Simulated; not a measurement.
**Nudged elastic band, with input and output: Ti$_{18}$O (part 1 of 3)**

- system: Ti$_{18}$O (defect cell, 19 atoms in the cell)
- method: DFT PBEsol, scalar-relativistic, plane waves, PAW, no spin polarisation

The structure derives from an entry of the Crystallography Open Database. It belongs to a series of runs on one base structure; here: climbing-image band for the jump of O by 2.80 A.

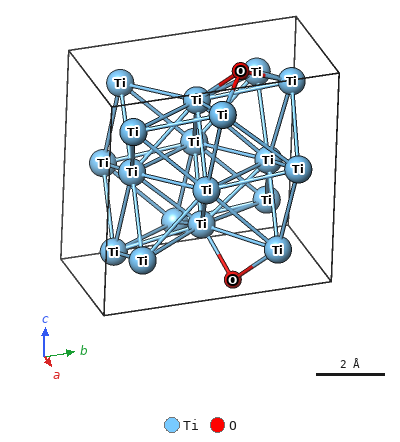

The structure as given in the input (ball-and-stick view of the cell of the calculation, seen slightly off an axis). Near neighbours in the crystal (not all of them lie inside the picture): Ti has 12 Ti at 2.73 to 2.93 Å; Ti has 1 O at 2.17 to 2.23 Å and 12 Ti at 2.89 to 2.92 Å; Ti has 1 O at 1.88 Å and 10 Ti at 2.73 to 2.93 Å; O has 5 Ti at 1.88 to 2.23 Å.

## Input
```yaml
crystal:
  lattice:
    - [4.3506528002, -2.5118505654, -4.5909904469]
    - [-4.3506528002, -2.5118505654, -4.5909904469]
    - [0.0, 5.0237011307, -4.5909904469]
  atoms:
    - { symbol: Ti, position: [0.1385239245, 0.4713689692, 0.1405873776] }
    - { symbol: Ti, position: [0.8072386295, 0.4713661003, 0.4719215604] }
    - { symbol: Ti, position: [0.4713664421, 0.1385262131, 0.1405841309] }
    - { symbol: Ti, position: [0.4794130493, 0.4794303915, 0.812842631] }
    - { symbol: Ti, position: [0.1424934923, 0.1424911558, 0.4758158857] }
    - { symbol: Ti, position: [0.7987782066, 0.7987924611, 0.1321949759] }
    - { symbol: Ti, position: [0.8072510346, 0.1385792495, 0.8047109413] }
    - { symbol: Ti, position: [0.4713630724, 0.8072390439, 0.4719125272] }
    - { symbol: Ti, position: [0.1385679184, 0.8072546586, 0.8047104748] }
    - { symbol: Ti, position: [0.1944537789, 0.1944554399, 0.8648498182] }
    - { symbol: Ti, position: [0.862674193, 0.1897085667, 0.1960092329] }
    - { symbol: Ti, position: [0.5144403466, 0.8881830652, 0.8475393123] }
    - { symbol: Ti, position: [0.5315648093, 0.194433449, 0.5277760994] }
    - { symbol: Ti, position: [0.1897188622, 0.8626653298, 0.196000484] }
    - { symbol: Ti, position: [0.888175572, 0.5144258309, 0.8475670804] }
    - { symbol: Ti, position: [0.8627158388, 0.8627157462, 0.5229937869] }
    - { symbol: Ti, position: [0.5143140708, 0.5142719145, 0.2215484508] }
    - { symbol: Ti, position: [0.19443511, 0.531556922, 0.5277794561] }
    - { symbol: O, position: [0.6367957367, 0.6368055347, -0.0298187525] }
basis:
  ecutwfc: 420
  xc_grid: 2
kpoints:
  mp_grid: { grid: [4, 4, 4], shift: [0.5, 0.5, 0.5] }
hamiltonian:
  xc: pbesol
scf:
  occupations: { method: gaussian, width: 0.1 }
output:
  forces: true
neb:
  images: 5
  f_tol: 0.05
  max_iterations: 70
  order_check: false
  final_atoms:
    - { symbol: Ti, position: [0.1388778934, 0.4684835151, 0.1388795544] }
    - { symbol: Ti, position: [0.8189075025, 0.4857662529, 0.4451577613] }
    - { symbol: Ti, position: [0.4706680036, 0.1373328493, 0.1436144712] }
    - { symbol: Ti, position: [0.4451502682, 0.4857940211, 0.8188929868] }
    - { symbol: Ti, position: [0.1436247667, 0.1373241005, 0.4706591403] }
    - { symbol: Ti, position: [0.8017764114, 0.8055538772, 0.1388982234] }
    - { symbol: Ti, position: [0.8190614188, 0.1117848825, 0.8190192625] }
    - { symbol: Ti, position: [0.4706175871, 0.8103395465, 0.4706174945] }
    - { symbol: Ti, position: [0.1388998844, 0.8055572339, 0.801768524] }
    - { symbol: Ti, position: [0.1948071202, 0.1927492024, 0.8619668912] }
    - { symbol: Ti, position: [0.8619643642, 0.1927459557, 0.1948094089] }
    - { symbol: Ti, position: [0.5260942894, 0.8614208061, 0.861970261] }
    - { symbol: Ti, position: [0.5345408722, 0.2011383574, 0.5345551267] }
    - { symbol: Ti, position: [0.1908421775, 0.8575174477, 0.190839841] }
    - { symbol: Ti, position: [0.8539029418, 0.5204907024, 0.853920284] }
    - { symbol: Ti, position: [0.861967233, 0.8614117729, 0.5260947038] }
    - { symbol: Ti, position: [0.5260786747, 0.5286228585, 0.1947654149] }
    - { symbol: Ti, position: [0.1947540839, 0.528622392, 0.5260822987] }
    - { symbol: O, position: [0.6965277986, 0.3631520859, -0.3034624033] }
```

Run on 4 threads of Intel Xeon (Granite Rapids), 16 GiB of memory available, shared host.

Command:
```bash
dft run input.yaml --threads 4 --pin off --max-ram 8192MiB --backend cpu --events-out ev --progress --plain --runs-dir out
```

## What the program printed
```
Warning: neb: disabling space-group detection — the band's intermediate images generally break the endpoint symmetry, so no spatial operation reduces the k-mesh or symmetrises the density, except that a semilocal band can use its path's symmetry ahead of convergence; time reversal is kept, so that k and −k are solved as one point where they differ and the mesh holds both, and exact exchange and, on two spinor components, a DFT+U term hold to it where the run has them: on two components no moment then forms, and a state that bears one, which a typed moment (crystal.atoms[].spin; refused beside efield: under a hybrid functional) reaches, can lie lower, under hf by electronvolts; crystal.symmetry.detect: false (a key that needs symmetry detection or time reversal refuses this as the deck is read) with time_reversal: false beside it drops time reversal too
Engine: dft, x86_64-unknown-linux-gnu
Pseudopotentials: kind: paw
Pseudopotential: Ti, paw, valence charge 12, recommended cutoff 420 eV (normal), Ti.paw
Pseudopotential: O, paw, valence charge 6, recommended cutoff 420 eV (normal), O.paw
Functional definition: PBEsol
  exchange = pbesol_x
  correlation = pbesol_c
parallel-image band execution: 4 concurrent image workers
NEB image 0
Crystal: 19 atoms, lattice volume = 301.027 Å³
Basis set: ecut = 420 eV, 5913 PW (Γ), exchange–correlation on 96×96×96 points (8 copies of the dense FFT grid, shifted against one another)
Bands: 134, of which v1, the nominal top of the filled ones, is band 111 counted from 1 (110 counted from 0)
Symmetry: 1 space group operations
k-points: 32 of 64 (time reversal used)
Non-local potential: Ti, projectors of the file, l = 0: 3, l = 1: 2, l = 2: 3, l = 3: 1
Non-local potential: O, projectors of the file, l = 0: 2, l = 1: 2, l = 2: 1
PAW form: soft (Blöchl's): semilocal exchange-correlation on the pseudo side does not see the compensation charge
PAW frozen core: Ti, regenerated for the run's functional, and the local potential with it (the file was generated under x = pbe(κ = 0.804, μ = 0.2195149727645171), c = pbe(β = 0.06672455060314922))
PAW frozen core: O, regenerated for the run's functional, and the local potential with it (the file was generated under x = pbe(κ = 0.804, μ = 0.2195149727645171), c = pbe(β = 0.06672455060314922))
PAW one-centre angular grid: Ti, 590 points (default); XC on 64 Gauss nodes
PAW one-centre angular grid: O, 110 points (default); XC on 64 Gauss nodes
Initial density: superposition of atomic densities (neutral atoms: chi_scale 0, normalization atom), corrected by the library's trained network
Initial wavefunctions: pseudopotential atomic-orbital guess
Functional: x = pbesol(κ = 0.804, μ = 0.12345679012345678), c = pbesol(β = 0.046)
SCF iter   1: F=—  HF=-45093.017122 eV  |F-HF|=—  |Δ(HF+E_count)|=         —  Δρ=1.26e-2  dr2=8.92e-1  ethr=1.77e-3  ⟨swp⟩=7.8  Hψ=17217  notcnv=0
preconditioner: auto → Kerker (q_TF=auto, 2.593 Å⁻¹)  [metal: Δε(μ)=0.006 eV  Ē_g=2.887 eV  σ=0.100 eV  W_gap=0.03  n_scr=92 (ndim 8)  ℏωp=18.7 eV  f_vac=0.000  D(μ)=20.90/eV (n_scr^D=220)]
SCF iter   2: F=—  HF=-45092.928373 eV  |F-HF|=—  |Δ(HF+E_count)|=   8.87e-2  Δρ=4.85e-3  dr2=1.32e-1  ethr=4.02e-4  ⟨swp⟩=2.0  Hψ=5302  notcnv=0  defer=272
SCF iter   3: F=—  HF=-45092.912794 eV  |F-HF|=—  |Δ(HF+E_count)|=   1.56e-2  Δρ=1.02e-3  dr2=3.19e-3  ethr=5.95e-5  ⟨swp⟩=2.0  Hψ=4983  notcnv=0  defer=272
SCF iter   4: F=—  HF=-45092.912512 eV  |F-HF|=—  |Δ(HF+E_count)|=   2.82e-4  Δρ=3.37e-4  dr2=4.03e-4  ethr=1.44e-6  ⟨swp⟩=2.0  Hψ=5290  notcnv=0  defer=272
SCF iter   5: F=—  HF=-45092.912438 eV  |F-HF|=—  |Δ(HF+E_count)|=   7.42e-5  Δρ=1.17e-4  dr2=3.47e-5  ethr=1.82e-7  ⟨swp⟩=2.0  Hψ=5224  notcnv=0  defer=272
SCF iter   6: F=—  HF=-45092.912607 eV  |F-HF|=—  |Δ(HF+E_count)|=   1.69e-4  Δρ=2.46e-5  dr2=1.87e-6  ethr=1.56e-8  ⟨swp⟩=2.0  Hψ=5515  notcnv=0  defer=272
SCF iter   7: F=—  HF=-45092.912607 eV  |F-HF|=—  |Δ(HF+E_count)|=   7.89e-8  Δρ=6.42e-6  dr2=1.48e-7  ethr=8.44e-10  ⟨swp⟩=2.0  Hψ=5320  notcnv=0  defer=272
SCF iter   8: F=-45092.912607 eV  HF=-45092.912607 eV  |F-HF|=1.54e-8  |Δ(HF+E_count)|=   2.15e-8  Δρ=1.93e-6  dr2=2.03e-8  ethr=4.50e-11  ⟨swp⟩=3.0  Hψ=11619  notcnv=0
SCF 1 converged in 8 iterations: F = -45092.912607 eV  dr2 = 2.03e-8
  greatest PAW one-centre occupation: 0.999 electrons in one spin orbital (limit 2), on the Ti atom at site 2 (counted from 0), in its partial waves of l = 0
NSCF: frozen V_eff on 32 k-points
NEB image 6
SCF iter   1: F=—  HF=-45093.016608 eV  |F-HF|=—  |Δ(HF+E_count)|=         —  Δρ=1.26e-2  dr2=8.90e-1  ethr=1.77e-3  ⟨swp⟩=7.8  Hψ=17192  notcnv=0
SCF iter   2: F=—  HF=-45092.928506 eV  |F-HF|=—  |Δ(HF+E_count)|=   8.81e-2  Δρ=4.87e-3  dr2=1.32e-1  ethr=4.01e-4  ⟨swp⟩=2.0  Hψ=5302  notcnv=0  defer=272
SCF iter   3: F=—  HF=-45092.912777 eV  |F-HF|=—  |Δ(HF+E_count)|=   1.57e-2  Δρ=1.02e-3  dr2=3.15e-3  ethr=5.97e-5  ⟨swp⟩=2.0  Hψ=4983  notcnv=0  defer=272
SCF iter   4: F=—  HF=-45092.912507 eV  |F-HF|=—  |Δ(HF+E_count)|=   2.69e-4  Δρ=3.44e-4  dr2=4.22e-4  ethr=1.42e-6  ⟨swp⟩=2.0  Hψ=5290  notcnv=0  defer=272
SCF iter   5: F=—  HF=-45092.912430 eV  |F-HF|=—  |Δ(HF+E_count)|=   7.75e-5  Δρ=1.17e-4  dr2=3.54e-5  ethr=1.90e-7  ⟨swp⟩=2.0  Hψ=5230  notcnv=0  defer=272
SCF iter   6: F=—  HF=-45092.912607 eV  |F-HF|=—  |Δ(HF+E_count)|=   1.77e-4  Δρ=2.48e-5  dr2=1.90e-6  ethr=1.59e-8  ⟨swp⟩=2.0  Hψ=5517  notcnv=0  defer=272
SCF iter   7: F=—  HF=-45092.912607 eV  |F-HF|=—  |Δ(HF+E_count)|=   6.34e-8  Δρ=6.55e-6  dr2=1.60e-7  ethr=8.55e-10  ⟨swp⟩=2.0  Hψ=5320  notcnv=0  defer=272
SCF iter   8: F=-45092.912607 eV  HF=-45092.912607 eV  |F-HF|=1.53e-8  |Δ(HF+E_count)|=   2.08e-8  Δρ=1.95e-6  dr2=2.01e-8  ethr=4.50e-11  ⟨swp⟩=3.0  Hψ=11621  notcnv=0
SCF 2 converged in 8 iterations: F = -45092.912607 eV  dr2 = 2.01e-8
[... from here on the iterations of each SCF are left out, up to the last one ...]
NSCF: frozen V_eff on 32 k-points
NEB end point (image 0): max|allowed force component| = 1.012e-2 eV/Å (the criterion of neb.relax_end_points is 1.000e-2)
NEB end point (image 6): max|allowed force component| = 1.012e-2 eV/Å (the criterion of neb.relax_end_points is 1.000e-2)
NEB image 1
preconditioner: auto → Kerker (q_TF=auto, 2.593 Å⁻¹)  [metal: Δε(μ)=0.001 eV  Ē_g=2.918 eV  σ=0.100 eV  W_gap=0.01  n_scr=92 (ndim 8)  ℏωp=18.7 eV  f_vac=0.000  D(μ)=20.74/eV (n_scr^D=220)]
SCF 3 converged in 8 iterations: F = -45091.563178 eV  dr2 = 2.54e-8
NEB image 2
preconditioner: auto → Kerker (q_TF=auto, 2.593 Å⁻¹)  [metal: Δε(μ)=0.017 eV  Ē_g=2.972 eV  σ=0.100 eV  W_gap=0.10  n_scr=92 (ndim 8)  ℏωp=18.7 eV  f_vac=0.000  D(μ)=21.95/eV (n_scr^D=226)]
SCF 4 converged in 8 iterations: F = -45087.361847 eV  dr2 = 3.68e-8
NEB image 3
preconditioner: auto → Kerker (q_TF=auto, 2.593 Å⁻¹)  [metal: Δε(μ)=0.006 eV  Ē_g=2.993 eV  σ=0.100 eV  W_gap=0.04  n_scr=92 (ndim 8)  ℏωp=18.7 eV  f_vac=0.000  D(μ)=21.60/eV (n_scr^D=226)]
SCF 5 converged in 8 iterations: F = -45084.270857 eV  dr2 = 4.17e-8
NEB image 4
SCF 6 converged in 8 iterations: F = -45087.361769 eV  dr2 = 3.43e-8
NEB image 5
preconditioner: auto → Kerker (q_TF=auto, 2.593 Å⁻¹)  [metal: Δε(μ)=0.002 eV  Ē_g=2.918 eV  σ=0.100 eV  W_gap=0.01  n_scr=92 (ndim 8)  ℏωp=18.7 eV  f_vac=0.000  D(μ)=20.76/eV (n_scr^D=220)]
SCF 7 converged in 8 iterations: F = -45091.563072 eV  dr2 = 2.53e-8
NEB iter   1: max|band force component| = 1.751e1 eV/Å  barrier→ = 8.6417 eV  barrier← = 8.6417 eV  Δτ_max = 0.2000 Å  (56 SCF iters)
NEB image 1
Initial density: handed on by an earlier stage of this run
Initial wavefunctions: those handed on with the density
preconditioner: auto → Kerker (q_TF=auto, 2.593 Å⁻¹)  [metal: Δε(μ)=0.003 eV  Ē_g=2.869 eV  σ=0.100 eV  W_gap=0.02  n_scr=92 (ndim 8)  ℏωp=18.7 eV  f_vac=0.000  D(μ)=20.70/eV (n_scr^D=220)]
SCF 8 converged in 9 iterations: F = -45092.354180 eV  dr2 = 5.60e-9
NEB image 2
preconditioner: auto → Kerker (q_TF=auto, 2.593 Å⁻¹)  [metal: Δε(μ)=0.006 eV  Ē_g=2.876 eV  σ=0.100 eV  W_gap=0.03  n_scr=92 (ndim 8)  ℏωp=18.7 eV  f_vac=0.000  D(μ)=20.95/eV (n_scr^D=220)]
SCF 9 converged in 9 iterations: F = -45090.436840 eV  dr2 = 4.00e-8
NEB image 3
preconditioner: auto → Kerker (q_TF=auto, 2.593 Å⁻¹)  [metal: Δε(μ)=0.013 eV  Ē_g=2.855 eV  σ=0.100 eV  W_gap=0.07  n_scr=92 (ndim 8)  ℏωp=18.7 eV  f_vac=0.000  D(μ)=20.06/eV (n_scr^D=208)]
SCF 10 converged in 9 iterations: F = -45089.307072 eV  dr2 = 2.54e-8
NEB image 4
SCF 11 converged in 9 iterations: F = -45090.436739 eV  dr2 = 3.98e-8
NEB image 5
SCF 12 converged in 9 iterations: F = -45092.354083 eV  dr2 = 5.61e-9
NEB iter   2: max|band force component| = 8.175e0 eV/Å  barrier→ = 3.6055 eV  barrier← = 3.6055 eV  Δτ_max = 0.1789 Å  (45 SCF iters)
[... from here on the SCF iterations and repeated set-up lines of each step are left out, up to the last step ...]
NEB image 1
SCF 13 converged in 8 iterations: F = -45092.645629 eV  dr2 = 7.29e-8
NEB image 2
SCF 14 converged in 8 iterations: F = -45091.584127 eV  dr2 = 3.31e-8
NEB image 3
SCF 15 converged in 8 iterations: F = -45091.187373 eV  dr2 = 3.75e-8
NEB image 4
SCF 16 converged in 8 iterations: F = -45091.584111 eV  dr2 = 3.31e-8
NEB image 5
SCF 17 converged in 8 iterations: F = -45092.645626 eV  dr2 = 7.28e-8
NEB iter   3: max|band force component| = 2.840e0 eV/Å  barrier→ = 1.7252 eV  barrier← = 1.7252 eV  Δτ_max = 0.1743 Å  (40 SCF iters)
NEB image 1
SCF 18 converged in 7 iterations: F = -45092.668736 eV  dr2 = 5.30e-8
NEB image 2
SCF 19 converged in 8 iterations: F = -45091.988639 eV  dr2 = 6.33e-8
NEB image 3
SCF 20 converged in 9 iterations: F = -45091.912578 eV  dr2 = 7.96e-9
NEB image 4
SCF 21 converged in 8 iterations: F = -45091.988661 eV  dr2 = 6.35e-8
NEB image 5
SCF 22 converged in 7 iterations: F = -45092.668777 eV  dr2 = 5.31e-8
NEB iter   4: max|band force component| = 1.210e0 eV/Å  barrier→ = 1.0000 eV  barrier← = 1.0000 eV  Δτ_max = 0.1982 Å  (39 SCF iters)
NEB image 1
SCF 23 converged in 7 iterations: F = -45092.588514 eV  dr2 = 7.11e-8
NEB image 2
SCF 24 converged in 8 iterations: F = -45092.092549 eV  dr2 = 5.83e-8
NEB image 3
SCF 25 converged in 9 iterations: F = -45092.439588 eV  dr2 = 1.15e-8
NEB image 4
SCF 26 converged in 8 iterations: F = -45092.092538 eV  dr2 = 5.82e-8
NEB image 5
SCF 27 converged in 7 iterations: F = -45092.588621 eV  dr2 = 7.21e-8
NEB iter   5: max|band force component| = 3.260e-1 eV/Å  barrier→ = 0.8201 eV  barrier← = 0.8201 eV  CI = image 4  Δτ_max = 0.1385 Å  (39 SCF iters)
NEB image 1
SCF 28 converged in 7 iterations: F = -45092.535348 eV  dr2 = 9.83e-8
NEB image 2
SCF 29 converged in 8 iterations: F = -45092.108008 eV  dr2 = 3.29e-8
NEB image 3
SCF 30 converged in 9 iterations: F = -45092.449446 eV  dr2 = 1.49e-8
NEB image 4
SCF 31 converged in 8 iterations: F = -45092.120454 eV  dr2 = 1.06e-8
NEB image 5
SCF 32 converged in 7 iterations: F = -45092.629776 eV  dr2 = 2.39e-8
```
